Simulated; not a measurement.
```xyz
2
Lattice="4.0897 0.0000 0.0000 -2.0448 3.5418 0.0000 0.0000 0.0000 3.7882" Properties=species:S:1:pos:R:3 pbc="T T T"
Pb    0.0000    0.0000    0.0000
S     2.0449    1.1806    1.8941
```

Space group P-6m2; a cell that goes back to a database of computed crystals (as listed there, or changed since), not necessarily the ambient phase.

These are results of an electronic-structure code, Kohn-Sham DFT of a periodic cell, PBE, built-in PAW, not measurements.

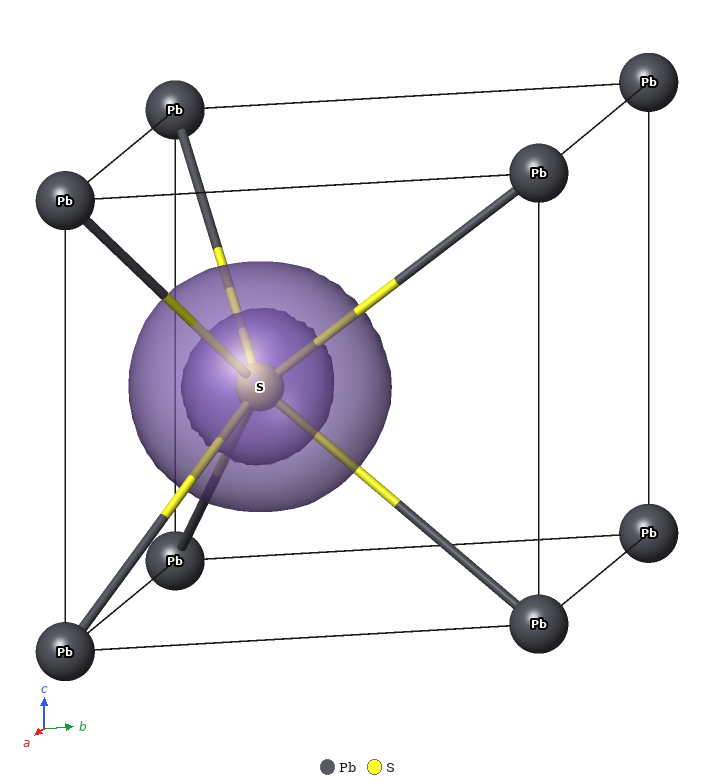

PbS. Isosurface of the ELF at 0.8 (purple), seen slightly off an axis. Only the valence region is drawn (cores and ρ < 0.01 e/Å³ removed). Sticks mark near contacts.

Core electrons are frozen (PAW), and the valence fields are smoothed inside the atomic spheres.

> What do the ELF domains correspond to?

The surface consists of one region wrapped around S (its valence shell), counted in one cell of 2 atoms. Any copies at cell faces, edges or corners count once.

Values along some short contacts:
Pb–S (3.03 Å): the ELF peaks at about 0.85 in the valence shell of S, 0.8 Å from its nucleus, and drops to about 0.20 between the two atoms.

Cost: the PBE single point behind this (2 atoms in its input) took 2.1 s of wall time on 2 threads of Arm Neoverse V1, with a peak memory of 0.34 GiB. Launch command: `dft run input.yaml --threads 2 --pin off --max-ram 5632MiB --backend cpu --events-out ev --progress --plain --runs-dir out`. The host was shared, and the program was a development build.
